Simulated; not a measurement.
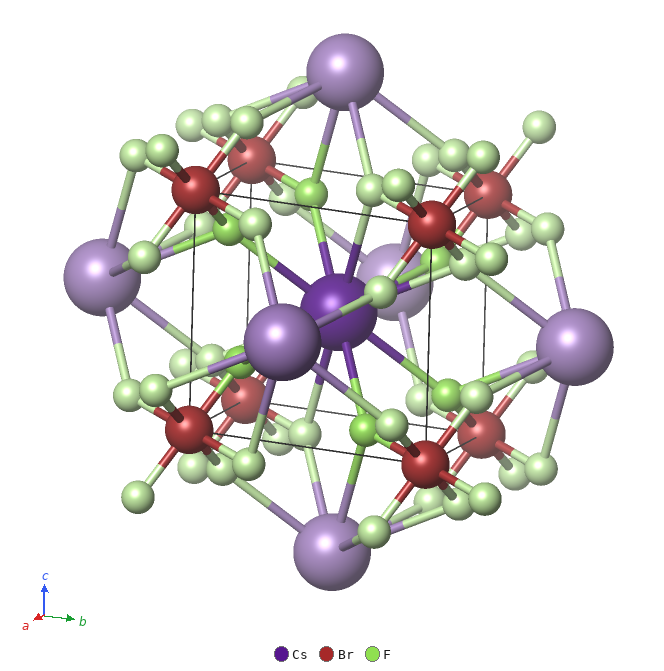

An orthographic ball-and-stick view of the structure, slightly off an axis. The box is the simulation cell; atoms on or close to its faces, edges and corners are drawn wherever they repeat. Atoms of adjacent cells appear where they bond to atoms in the box, in fainter colours.

Input
```yaml
crystal:
  lattice:
    - [3.9440600818, 2.2771041499, 2.6691310168]
    - [-3.9440600818, 2.2771041499, 2.6691310168]
    - [0.0, -4.5542082999, 2.6691310167]
  atoms:
    - { symbol: Cs, position: [0.5, 0.5, 0.5] }
    - { symbol: Br, position: [0.0, 0.0, 0.0] }
    - { symbol: F, position: [0.0763271656, 0.809642391, 0.7008653085] }
    - { symbol: F, position: [0.7008653085, 0.0763271656, 0.809642391] }
    - { symbol: F, position: [0.809642391, 0.7008653085, 0.0763271656] }
    - { symbol: F, position: [0.9236728344, 0.190357609, 0.2991346915] }
    - { symbol: F, position: [0.2991346915, 0.9236728344, 0.190357609] }
    - { symbol: F, position: [0.190357609, 0.2991346915, 0.9236728344] }
basis:
  ecutwfc: 500
kpoints:
  mp_grid: { grid: [6, 6, 6] }
  band_path:
    path:
      - [[0.0, 0.0, 0.0], [0.5, 0.0, 0.0], [0.5, -0.5, 0.5], [0.39565995, -0.60434005, 0.39565995]]
      - [[0.39565995, 0.39565995, 0.39565995], [0.0, 0.0, 0.0], [0.5, -0.5, 0.0]]
    npoints: 14
hamiltonian:
  xc: r2scan
scf:
  occupations: { method: gaussian, width: 0.02 }
  n_extra_bands: 20
output:
  forces: true
  stress: true
  eigenvalues: true
  populations: true
  dos: { projected: true, de: 0.02, nscf_kmesh: { grid: [9, 9, 9] } }
  bader: true
  write_density: true
  write_potential: true
  elf: true
  volumetric_format: npy
```
Run as:
```sh
dft run input.yaml --threads 2 --pin off --max-ram 5120MiB --backend cpu --events-out ev --progress --plain --runs-dir out
```

Setup: DFT r2SCAN, scalar-relativistic, plane waves, PAW; a 500 eV plane-wave basis, Brillouin-zone sampling on a 6×6×6 mesh, Gaussian smearing of 0.02 eV, no spin polarisation.

Q: What charge does Bader's analysis assign to each element?

A: Cs +0.96 e; Br +2.42 e; F -0.56 e.

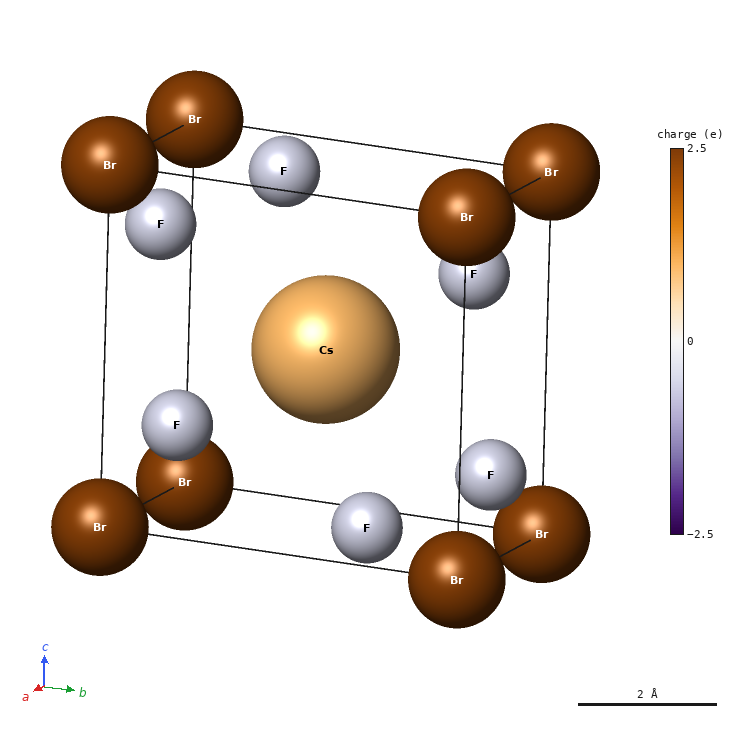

The atoms coloured by those charges.

Origin of the cell: a structure as deposited in the Crystallography Open Database. Earlier steps of the study, as a rule a relaxation of our own, may have changed the cell and positions, so they can lie some per cent off the listed ones. It was run through an electronic-structure code as a DFT input.

Run time: a run of the r2SCAN single point behind this (8 atoms in its input) took 91 s of wall time on 2 threads of Arm Neoverse V1, with a peak memory of 1 GiB. The host was shared with other jobs. The program was a development build.
